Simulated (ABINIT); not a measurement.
## Te: optical-spectrum calculation (part 1 of 2)

- system: Te (R-3m, 1 atom in the cell)
- method: Kohn-Sham DFT of a periodic cell, PBEsol, PseudoDojo NC SR PBEsol v0.4.1 standard, no spin polarisation (ABINIT 10.8.3)

The structure derives from a Materials Project entry.

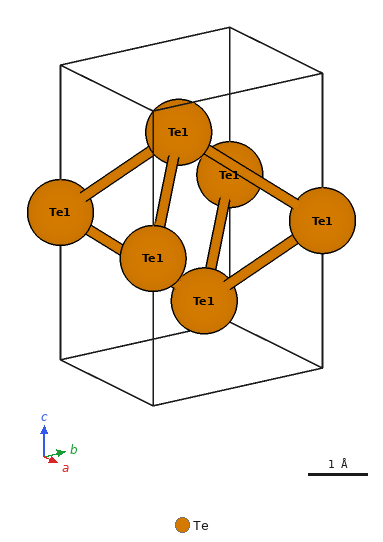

Fig. 1: The structure (ball-and-stick view of the cell 3 times as large as that of the calculation, set on its symmetry axes, seen slightly off an axis; atoms are numbered from 1 in the order of the input). An atom can appear more than once, as a periodic image. Near neighbours in the periodic cell (some may lie outside the picture): Te has 6 Te at 3.15 Å.

## Input
```
# Datasets
ndtset 3

# Pseudopotentials
pp_dirpath "./"
pseudos "Te.upf"

# Structure
acell 3*1.0 Angstrom
rprim
     2.2841321800     1.3187443300     1.7185784900
    -2.2841321800     1.3187443300     1.7185784900
     0.0000000000    -2.6374886600     1.7185784900
ntypat 1
znucl 52
natom 1
typat 1
chkprim 0
chksymtnons 0
tolsym 1.0e-6
xred
            1/2            1/2            1/2

# Plane-wave basis
ecut 40.0
ecutsm 0.5

# k points
ngkpt 10 10 10
nshiftk 1
shiftk 0.0 0.0 0.0
istwfk *1

# Exchange and correlation
ixc -116133

# Bands and occupations
occopt 3
tsmear 0.05 eV

# SCF cycle
nstep 80

# Output
iomode 3
prteig 0
prtebands 0

# Dataset 1: ground state
nband1 12
tolvrs1 1.0e-12
prtden1 1
prtwf1 0
kptopt1 1

# Dataset 2: empty bands at fixed density
iscf2 -3
getden2 1
nband2 20
nbdbuf2 4
tolwfr2 1.0e-12
nstep2 120
prtden2 0
kptopt2 1

# Dataset 3: wave functions and velocity matrix elements in the full zone
optdriver3 8
wfk_task3 "wfk_optics_fullbz"
getwfk3 2
nband3 16
kptopt3 1
prtevk3 1
inclvkb3 2
```

## File optic.abi
```
&FILES
 ddkfile_1 = 'runo_DS3_1_EVK.nc',
 ddkfile_2 = 'runo_DS3_2_EVK.nc',
 ddkfile_3 = 'runo_DS3_3_EVK.nc',
 wfkfile = 'runo_DS3_WFK.nc'
/
&PARAMETERS
 broadening = 0.003675,
 domega = 0.002,
 maxomega = 0.8,
 scissor = 0.000000,
 tolerance = 0.002
/
&COMPUTATIONS
 num_lin_comp = 2,
 lin_comp = 11,33,
 num_nonlin_comp = 0
/
```

Machine: 1 thread of Intel Xeon @ 2.50GHz (Skylake/Cascade Lake), 32 GiB of memory available, shared host.

Command:
```bash
abinit run.abi > log 2>&1
optic optic.abi > optic.log 2>&1
```

## Log
```
.Version 10.8.3 of ABINIT
 DATASET    1 : space group R-3 m (#166); Bravais hR (rhombohedral)
================================================================================
 Values of the parameters that define the memory need for DATASET  1.
     intxc =       0    ionmov =       0      iscf =       7    lmnmax =       6
     lnmax =       6     mgfft =      36  mpssoang =       3    mqgrid =    3001
     natom =       1  nloc_mem =       1    nspden =       1   nspinor =       1
    nsppol =       1      nsym =      12    n1xccc =    2501    ntypat =       1
    occopt =       3   xclevel =       2
       mpw =        2555          nfft =       46656          nkpt =         116
================================================================================
================================================================================

 DATASET    2 : space group R-3 m (#166); Bravais hR (rhombohedral)
================================================================================
 Values of the parameters that define the memory need for DATASET  2.
     intxc =       0    ionmov =       0      iscf =      -3    lmnmax =       6
     lnmax =       6     mgfft =      36  mpssoang =       3    mqgrid =    3001
     natom =       1  nloc_mem =       1    nspden =       1   nspinor =       1
    nsppol =       1      nsym =      12    n1xccc =    2501    ntypat =       1
    occopt =       3   xclevel =       2
       mpw =        2555          nfft =       46656          nkpt =         116
================================================================================
================================================================================

 DATASET    3 : space group R-3 m (#166); Bravais hR (rhombohedral)
================================================================================
 Values of the parameters that define the memory need for DATASET  3.
     intxc =       0    ionmov =       0      iscf =       7    lmnmax =       6
     lnmax =       6     mgfft =      36  mpssoang =       3    mqgrid =    3001
     natom =       1  nloc_mem =       1    nspden =       1   nspinor =       1
    nsppol =       1      nsym =      12    n1xccc =    2501    ntypat =       1
    occopt =       3   xclevel =       2
       mpw =        2555          nfft =       46656          nkpt =         116
================================================================================
================================================================================

--------------------------------------------------------------------------------
------------- Echo of variables that govern the present computation ------------
--------------------------------------------------------------------------------
 -outvars: echo values of preprocessed input variables --------
            acell      1.8897261259E+00  1.8897261259E+00  1.8897261259E+00 Bohr
              amu      1.27600000E+02
          chkprim           0
      chksymtnons           0
             ecut      4.00000000E+01 Hartree
           ecutsm      5.00000000E-01 Hartree
           getden1          0
           getden2          1
           getden3          0
           getwfk1          0
           getwfk2          0
           getwfk3          2
             iscf1          7
             iscf2         -3
             iscf3          7
                       outvar_i_n : Printing only first  50 k-points.
              ixc     -116133
           jdtset        1    2    3
                       outvar_i_n : Printing only first  50 k-points.
         kptrlatt       10    0    0      0   10    0      0    0   10
          kptrlen      5.94884417E+01
            natom           1
            nband1         12
            nband2         20
            nband3         16
           nbdbuf1          0
           nbdbuf2          4
           nbdbuf3          0
           ndtset           3
            ngfft          36      36      36
             nkpt         116
            nstep1         80
            nstep2        120
            nstep3         80
             nsym          12
           ntypat           1
                       prtocc : prtvol=0, do not print more k-points.
                       prtocc : prtvol=0, do not print more k-points.
                       prtocc : prtvol=0, do not print more k-points.
           occopt           3
        optdriver1          0
        optdriver2          0
        optdriver3          8
           prtden1          1
           prtden2          0
           prtden3          1
        prtebands           0
           prteig           0
           prtevk1          0
           prtevk2          0
           prtevk3          1
            prtwf1          0
            prtwf2          1
            prtwf3          1
            rprim      2.2841321800E+00  1.3187443300E+00  1.7185784900E+00
                      -2.2841321800E+00  1.3187443300E+00  1.7185784900E+00
                       0.0000000000E+00 -2.6374886600E+00  1.7185784900E+00
          spgroup         166
           tolsym      1.00000000E-06
           tolvrs1     1.00000000E-12
           tolvrs2     0.00000000E+00
           tolvrs3     0.00000000E+00
           tolwfr1     0.00000000E+00
           tolwfr2     1.00000000E-12
           tolwfr3     0.00000000E+00
           tsmear      1.83746611E-03 Hartree
            typat      1
         wfk_task1          0
         wfk_task2          0
         wfk_task3          7
                       outvars : Printing only first  50 k-points.
           xangst      0.0000000000E+00  0.0000000000E+00  2.5778677350E+00
            xcart      0.0000000000E+00  0.0000000000E+00  4.8714640080E+00
             xred      5.0000000000E-01  5.0000000000E-01  5.0000000000E-01
            znucl       52.00000

================================================================================

 chkinp: Checking input parameters for consistency, jdtset=   1.

 chkinp: Checking input parameters for consistency, jdtset=   2.

 chkinp: Checking input parameters for consistency, jdtset=   3.

================================================================================
== DATASET  1 ==================================================================

--- !DatasetInfo
iteration_state: {dtset: 1, }
dimensions: {natom: 1, nkpt: 116, mband: 12, nsppol: 1, nspinor: 1, nspden: 1, mpw: 2555, }
cutoff_energies: {ecut:  40.0, pawecutdg:  -1.0, }
electrons: {nelect:   1.60000000E+01, charge:   0.00000000E+00, occopt:   3.00000000E+00, tsmear:   1.83746611E-03, }
meta: {optdriver: 0, ionmov: 0, optcell: 0, iscf: 7, paral_kgb: 0, }
...

 Real(R)+Recip(G) space primitive vectors, cartesian coordinates (Bohr,Bohr^-1):
 R(1)=  4.3163843  2.4920656  3.2476427  G(1)=  0.1158377  0.0668789  0.1026385
 R(2)= -4.3163843  2.4920656  3.2476427  G(2)= -0.1158377  0.0668789  0.1026385
 R(3)=  0.0000000 -4.9841312  3.2476427  G(3)=  0.0000000 -0.1337578  0.1026385
 Unit cell volume ucvol=  2.0960376E+02 bohr^3
 Angles (23,13,12)=  9.30348499E+01  9.30348499E+01  9.30348499E+01 degrees

 getcut: wavevector=  0.0000  0.0000  0.0000  ngfft=  36  36  36
         ecut(hartree)=     40.000   => boxcut(ratio)=   2.12558

--- Pseudopotential description ------------------------------------------------
- pspini: atom type   1  psp file is ./Te.upf
  52.00000  16.00000  180301                  znucl, zion, pspdat
12 -116133 2 -1 1294                          pspcod,pspxc,lmax,lloc,mmax
     nproj     2     2     2

   5.89228728E+02                                ecore*ucvol(ha*bohr**3)
--------------------------------------------------------------------------------

================================================================================

--- !BeginCycle
iteration_state: {dtset: 1, }
solver: {iscf: 7, nstep: 80, nline: 4, wfoptalg: 0, }
tolerances: {tolvrs: 1.00E-12, }
...

     iter   Etot(hartree)      deltaE(h)  residm     vres2
 ETOT  1  -104.64845241883    -1.046E+02 2.354E-01 2.284E-01
 ETOT  2  -104.67841977453    -2.997E-02 7.673E-02 7.026E-01
 ETOT  3  -104.67852815773    -1.084E-04 5.436E-03 2.161E-01
 ETOT  4  -104.67857283009    -4.467E-05 1.089E-03 9.906E-04
 ETOT  5  -104.67857304523    -2.151E-07 3.598E-04 2.917E-05
 ETOT  6  -104.67857305113    -5.896E-09 2.047E-04 1.010E-08
 ETOT  7  -104.67857305113    -3.979E-13 7.858E-05 7.617E-09
 ETOT  8  -104.67857305113    -1.364E-12 7.430E-05 4.080E-12
 ETOT  9  -104.67857305113    -1.023E-12 2.653E-05 9.878E-13

 At SCF step    9       vres2   =  9.88E-13 < tolvrs=  1.00E-12 =>converged.

 Cartesian components of stress tensor (hartree/bohr^3)
  sigma(1 1)= -7.90182565E-06  sigma(3 2)=  0.00000000E+00
  sigma(2 2)= -7.90184623E-06  sigma(3 1)=  0.00000000E+00
  sigma(3 3)= -7.95133452E-06  sigma(2 1)=  0.00000000E+00
```
